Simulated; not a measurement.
# Geometry relaxation, with input and output: HgTe (part 3 of 3)

Continued. System: HgTe (slab, 8 atoms in the cell). Method: DFT r2SCAN, scalar-relativistic, plane waves, PAW, no spin polarisation; cutoff 500 eV, 6×5×1 k-mesh, Gaussian smearing of 0.1 eV. The structure derives from an entry of the Crystallography Open Database. The input holds or restrains some coordinates. It belongs to a series of runs on one base structure; here: clean slab, lower half held.

Geometry of the input (Å; fractional positions):
```
4.6468  0.0000  0.0000
0.0000  6.5715  0.0000
0.0000  0.0000  23.9702
Hg 0.5000  0.5000  0.3546
Te 0.0000  0.2500  0.3546
Hg 0.0000  0.0000  0.4515
Te 0.5000  0.7500  0.4515
Hg 0.5000  0.5000  0.5485
Te 0.0000  0.2500  0.5485
Hg 0.0000  0.0000  0.6454
Te 0.5000  0.7500  0.6454
```

### Output, continued
```
  k-point 0: bands = ["-117.2419", "-117.1604", "-117.0594", "-117.0140", "-65.0932", "-65.0874", "-65.0645", "-65.0124", "-65.0077", "-64.9940", "-64.9079", "-64.9057", "-64.8934", "-64.8854", "-64.8508", "-64.8474", "-37.5405", "-37.5329", "-37.5184", "-37.4927", "-37.4900", "-37.4848", "-37.4843", "-37.4774", "-37.4740", "-37.4640", "-37.4172", "-37.4047", "-37.3681", "-37.3336", "-37.3261", "-37.1107", "-37.1101", "-36.9797", "-36.9712", "-36.9313", "-11.9774", "-11.5885", "-11.3725", "-11.0087", "-7.5880", "-7.4968", "-7.3124", "-7.3077", "-7.2713", "-7.2442", "-7.2239", "-7.1157", "-7.1028", "-7.0826", "-7.0344", "-6.9962", "-6.9516", "-6.9208", "-6.8737", "-6.8691", "-6.8246", "-6.7958", "-6.6696", "-6.4687", "-5.1403", "-4.5099", "-3.7286", "-2.4695", "-2.3960", "-1.9916", "-1.9089", "-1.3235", "-0.8586", "-0.5733", "-0.4961", "-0.1435", "0.3931", "1.4102", "1.9783", "2.2842", "3.0867", "3.7964", "4.3976", "4.7012", "4.8208", "4.9449", "5.0728", "5.2236", "5.4366", "5.8111", "5.8762"]
  k-point 1: bands = ["-117.2419", "-117.1604", "-117.0594", "-117.0140", "-65.0932", "-65.0874", "-65.0645", "-65.0124", "-65.0077", "-64.9940", "-64.9079", "-64.9057", "-64.8934", "-64.8854", "-64.8508", "-64.8474", "-37.5405", "-37.5329", "-37.5184", "-37.4927", "-37.4900", "-37.4848", "-37.4843", "-37.4774", "-37.4740", "-37.4640", "-37.4172", "-37.4047", "-37.3681", "-37.3336", "-37.3261", "-37.1107", "-37.1101", "-36.9797", "-36.9712", "-36.9313", "-11.9246", "-11.5753", "-11.4244", "-11.0301", "-7.5681", "-7.4905", "-7.3256", "-7.3129", "-7.2520", "-7.2435", "-7.2384", "-7.1229", "-7.1216", "-7.0646", "-7.0170", "-6.9946", "-6.9436", "-6.9185", "-6.8751", "-6.8643", "-6.8366", "-6.7943", "-6.6757", "-6.5805", "-4.9473", "-4.6457", "-3.8120", "-2.7537", "-2.0907", "-1.8469", "-1.6849", "-1.2510", "-0.8967", "-0.5802", "-0.5315", "-0.3500", "0.6543", "1.3031", "1.7324", "2.1485", "3.1896", "3.7607", "4.3714", "4.7132", "5.0656", "5.0947", "5.1541", "5.4088", "5.5737", "5.7645", "5.9409"]
  k-point 2: bands = ["-117.2419", "-117.1604", "-117.0594", "-117.0140", "-65.0932", "-65.0874", "-65.0645", "-65.0124", "-65.0077", "-64.9940", "-64.9079", "-64.9057", "-64.8934", "-64.8854", "-64.8508", "-64.8474", "-37.5405", "-37.5329", "-37.5184", "-37.4927", "-37.4900", "-37.4848", "-37.4843", "-37.4774", "-37.4740", "-37.4640", "-37.4172", "-37.4047", "-37.3681", "-37.3336", "-37.3261", "-37.1107", "-37.1101", "-36.9797", "-36.9712", "-36.9313", "-11.7910", "-11.5908", "-11.5187", "-11.0657", "-7.5241", "-7.4781", "-7.3509", "-7.3356", "-7.2487", "-7.2434", "-7.2278", "-7.1617", "-7.0948", "-7.0599", "-7.0024", "-6.9921", "-6.9311", "-6.9178", "-6.8694", "-6.8580", "-6.8487", "-6.7920", "-6.7163", "-6.6901", "-4.9302", "-4.5513", "-3.8275", "-3.2514", "-1.5963", "-1.4544", "-1.2466", "-1.0792", "-0.9464", "-0.9149", "-0.6894", "-0.6187", "0.8187", "1.2787", "1.4221", "2.0285", "3.3108", "3.8331", "4.2036", "4.6673", "5.2484", "5.4192", "5.4824", "5.6699", "5.7865", "5.9101", "6.0257"]
  k-point 11: bands = ["-117.2419", "-117.1604", "-117.0594", "-117.0140", "-65.0932", "-65.0874", "-65.0646", "-65.0124", "-65.0077", "-64.9940", "-64.9079", "-64.9058", "-64.8933", "-64.8854", "-64.8508", "-64.8474", "-37.5403", "-37.5332", "-37.5183", "-37.4923", "-37.4897", "-37.4849", "-37.4845", "-37.4774", "-37.4743", "-37.4638", "-37.4167", "-37.4048", "-37.3687", "-37.3336", "-37.3260", "-37.1104", "-37.1104", "-36.9796", "-36.9713", "-36.9311", "-11.5581", "-11.4251", "-11.2966", "-10.8664", "-7.4082", "-7.3137", "-7.2607", "-7.2477", "-7.1907", "-7.1765", "-7.1642", "-7.0605", "-7.0565", "-6.9640", "-6.9479", "-6.9227", "-6.8903", "-6.8874", "-6.8422", "-6.8018", "-6.6869", "-6.6072", "-6.4832", "-6.4292", "-5.3595", "-5.2136", "-5.0247", "-4.8816", "-2.3588", "-2.3500", "-2.1757", "-1.9996", "-1.5073", "-1.4426", "-1.1839", "-0.8700", "0.9416", "1.7523", "2.4688", "2.6094", "3.5248", "4.3858", "4.8615", "4.8892", "5.6405", "5.8651", "6.0035", "6.0675", "6.5423", "6.5695", "6.8592"]
--- Relaxed structure (6 steps of the walk, 6 accepted, 0 SCFs on fresh bases) ---
  F+E_penalty+E_count = -83291.06094101 eV   max|allowed force component| = 2.063e-2 eV/Å
  atoms:
    - { symbol: Hg, position: [0.5, 0.5, 0.354607618] }
    - { symbol: Te, position: [0.0, 0.25, 0.354607618] }
    - { symbol: Hg, position: [0.0, 0.0, 0.4515358727] }
    - { symbol: Te, position: [0.5, 0.75, 0.4515358727] }
    - { symbol: Hg, position: [0.5, 0.5146504192991125, 0.5563154189071374] }
    - { symbol: Te, position: [0.0, 0.26572543673479476, 0.5470830105270832] }
    - { symbol: Hg, position: [0.0, -0.05370952434168549, 0.6222178516504769] }
    - { symbol: Te, position: [0.5, 0.7458400781145598, 0.6547381212788391] }
```

### Trajectory as extended XYZ (Å, eV, eV/Å), 6 frames, from step=1 to step=6
```
8
Lattice="4.6468 0.0000 0.0000 0.0000 6.5715 0.0000 0.0000 0.0000 23.9702" Properties=species:S:1:pos:R:3:forces:R:3 step=1 energy=-83290.59295
Hg    2.3234    3.2858    8.5000    0.0000  -0.7624   0.7516
Te    0.0000    1.6429    8.5000    0.0000   0.3300  -0.6210
Hg    0.0000    0.0000   10.8234    0.0000   0.0151  -0.0995
Te    2.3234    4.9286   10.8234    0.0000   0.4169  -0.2995
Hg    2.3234    3.2858   13.1468    0.0000   0.0151   0.0987
Te    0.0000    1.6429   13.1468    0.0000   0.4169   0.2999
Hg    0.0000    0.0000   15.4702    0.0000  -0.7620  -0.7519
Te    2.3234    4.9286   15.4702    0.0000   0.3300   0.6210
8
Lattice="4.6468 0.0000 0.0000 0.0000 6.5715 0.0000 0.0000 0.0000 23.9702" Properties=species:S:1:pos:R:3:forces:R:3 step=2 energy=-83290.84871
Hg    2.3234    3.2858    8.5000    0.0000  -0.7999   0.7388
Te    0.0000    1.6429    8.5000    0.0000   0.3594  -0.6349
Hg    0.0000    0.0000   10.8234    0.0000   0.1329   0.0398
Te    2.3234    4.9286   10.8234    0.0000   0.4511  -0.1736
Hg    2.3234    3.3191   13.1885    0.0000   0.1399   0.2084
Te    0.0000    1.7151   13.1782    0.0000   0.0481   0.0853
Hg    0.0000   -0.1302   15.3252    0.0000  -0.3784  -0.5727
Te    2.3234    4.9347   15.5806    0.0000   0.0482   0.3104
8
Lattice="4.6468 0.0000 0.0000 0.0000 6.5715 0.0000 0.0000 0.0000 23.9702" Properties=species:S:1:pos:R:3:forces:R:3 step=3 energy=-83290.98595
Hg    2.3234    3.2858    8.5000    0.0000  -0.8251   0.7367
Te    0.0000    1.6429    8.5000    0.0000   0.3742  -0.6569
Hg    0.0000    0.0000   10.8234    0.0000   0.1613   0.0533
Te    2.3234    4.9286   10.8234    0.0000   0.4145  -0.0710
Hg    2.3234    3.3526   13.2439    0.0000   0.1122   0.2003
Te    0.0000    1.7305   13.1745    0.0000   0.0049  -0.0247
Hg    0.0000   -0.2391   15.1636    0.0000  -0.1517  -0.3573
Te    2.3234    4.9231   15.6550    0.0000  -0.0891   0.1210
8
Lattice="4.6468 0.0000 0.0000 0.0000 6.5715 0.0000 0.0000 0.0000 23.9702" Properties=species:S:1:pos:R:3:forces:R:3 step=4 energy=-83291.05354
Hg    2.3234    3.2858    8.5000    0.0000  -0.8449   0.7367
Te    0.0000    1.6429    8.5000    0.0000   0.3881  -0.6910
Hg    0.0000    0.0000   10.8234    0.0000   0.1498   0.0114
Te    2.3234    4.9286   10.8234    0.0000   0.3702   0.0088
Hg    2.3234    3.3858   13.3055    0.0000   0.0182   0.0726
Te    0.0000    1.7465   13.1390    0.0000  -0.0579  -0.0213
Hg    0.0000   -0.3308   14.9884    0.0000  -0.0431  -0.1155
Te    2.3234    4.8868   15.6975    0.0000   0.0219   0.0024
8
Lattice="4.6468 0.0000 0.0000 0.0000 6.5715 0.0000 0.0000 0.0000 23.9702" Properties=species:S:1:pos:R:3:forces:R:3 step=5 energy=-83291.06094
Hg    2.3234    3.2858    8.5000    0.0000  -0.8458   0.7370
Te    0.0000    1.6429    8.5000    0.0000   0.3923  -0.7060
Hg    0.0000    0.0000   10.8234    0.0000   0.1076  -0.0523
Te    2.3234    4.9286   10.8234    0.0000   0.3445   0.0426
Hg    2.3234    3.3820   13.3350    0.0000   0.0019  -0.0023
Te    0.0000    1.7462   13.1137    0.0000   0.0115  -0.0021
Hg    0.0000   -0.3530   14.9147    0.0000  -0.0166  -0.0194
Te    2.3234    4.9013   15.6942    0.0000   0.0051   0.0033
8
Lattice="4.6468 0.0000 0.0000 0.0000 6.5715 0.0000 0.0000 0.0000 23.9702" Properties=species:S:1:pos:R:3:forces:R:3 step=6 energy=-83291.06094
Hg    2.3234    3.2858    8.5000    0.0000  -0.8458   0.7370
Te    0.0000    1.6429    8.5000    0.0000   0.3923  -0.7060
Hg    0.0000    0.0000   10.8234    0.0000   0.1075  -0.0525
Te    2.3234    4.9286   10.8234    0.0000   0.3445   0.0426
Hg    2.3234    3.3820   13.3350    0.0000   0.0018  -0.0021
Te    0.0000    1.7462   13.1137    0.0000   0.0115  -0.0020
Hg    0.0000   -0.3530   14.9147    0.0000  -0.0171  -0.0206
Te    2.3234    4.9013   15.6942    0.0000   0.0051   0.0035
```

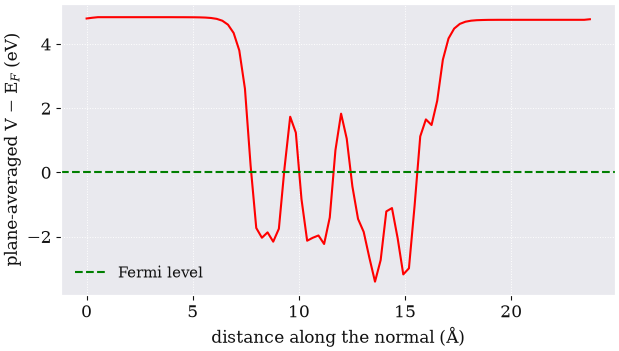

Figure 1. Plane average of the electrostatic potential energy of an electron across the cell, from the Fermi level. The vacuum level lies 4.76 eV above the Fermi level on the upper side and 4.84 eV on the lower.

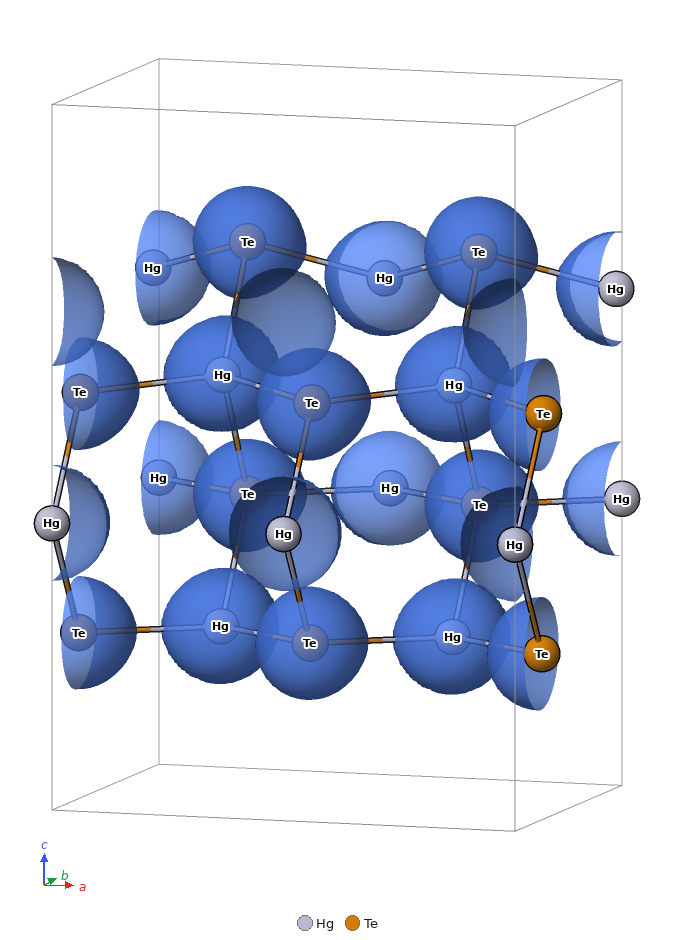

Figure 2. Isosurface of the valence electron density at 0.5 e/Å³ (blue), seen slightly off an axis. Sticks mark near contacts. At this value the density breaks into separate islands; it holds about 80 % of the electrons treated as valence (semicore included). It is pinched off along the Hg–Te (2.77 Å), Hg–Te (2.81 Å), Hg–Te (2.85 Å) and Hg–Te (2.95 Å) contacts. On the grid the lowest density along these lines, outside the cores, is 0.41 e/Å³ (Hg–Te, 2.77 Å), 0.38 e/Å³ (Hg–Te, 2.81 Å), 0.35 e/Å³ (Hg–Te, 2.85 Å) and 0.29 e/Å³ (Hg–Te, 2.95 Å). The plotted fields are those of the smooth pseudo-waves, so they aren't physical inside the PAW spheres.

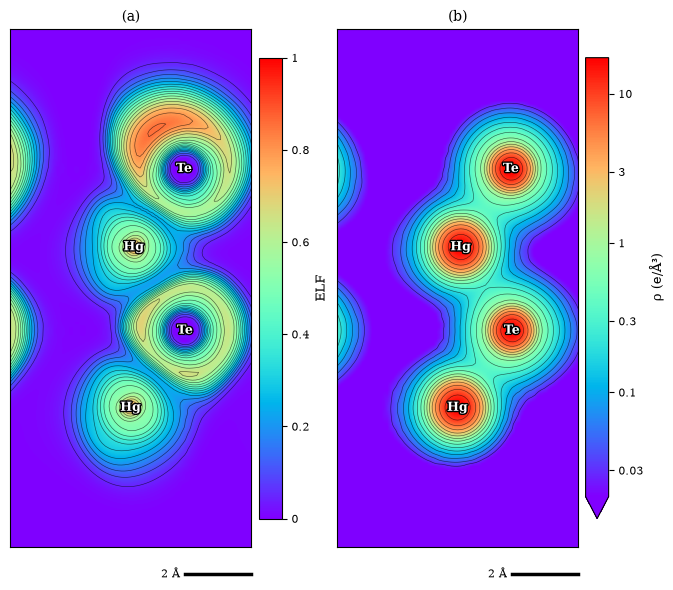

Figure 3. (a) electron localisation function; (b) valence charge density (pseudo) on the (100) plane of the calculation cell, a cut from vacuum to vacuum. Hg–Te (2.81 Å): ρ is about 0.38 e/Å³ halfway; the ELF peaks at about 0.60 in the valence shell of Te, 1.2 Å from its nucleus, and drops to about 0.25 between the two atoms. Hg–Te (2.85 Å): the density is about 0.35 e/Å³ at the midpoint; the ELF peaks at about 0.60 in the valence shell of Te, 1.2 Å from its nucleus, and drops to about 0.25 between the two atoms. Hg–Te (2.95 Å): the density is about 0.3 e/Å³ at the midpoint; the ELF peaks at about 0.65 in the valence shell of Te, 1.2 Å from its nucleus, and drops to about 0.20 between the two atoms. The density dies away to nearly zero in the vacuum. The strong features right at Hg lie inside the PAW spheres (semicore, d or f shells) and say nothing about bonding.

Run time: a run of the r2SCAN relaxation behind this (8 atoms in its input) took 2.5 min of wall time on 4 threads of Intel Xeon 6975P-C (Granite Rapids), with a peak memory of 3.4 GiB. The command was `dft run input.yaml --threads 4 --pin off --max-ram 10240MiB --backend cpu --events-out ev --progress --plain --runs-dir out`. The host was shared, so the time is rough. The program was a development build.
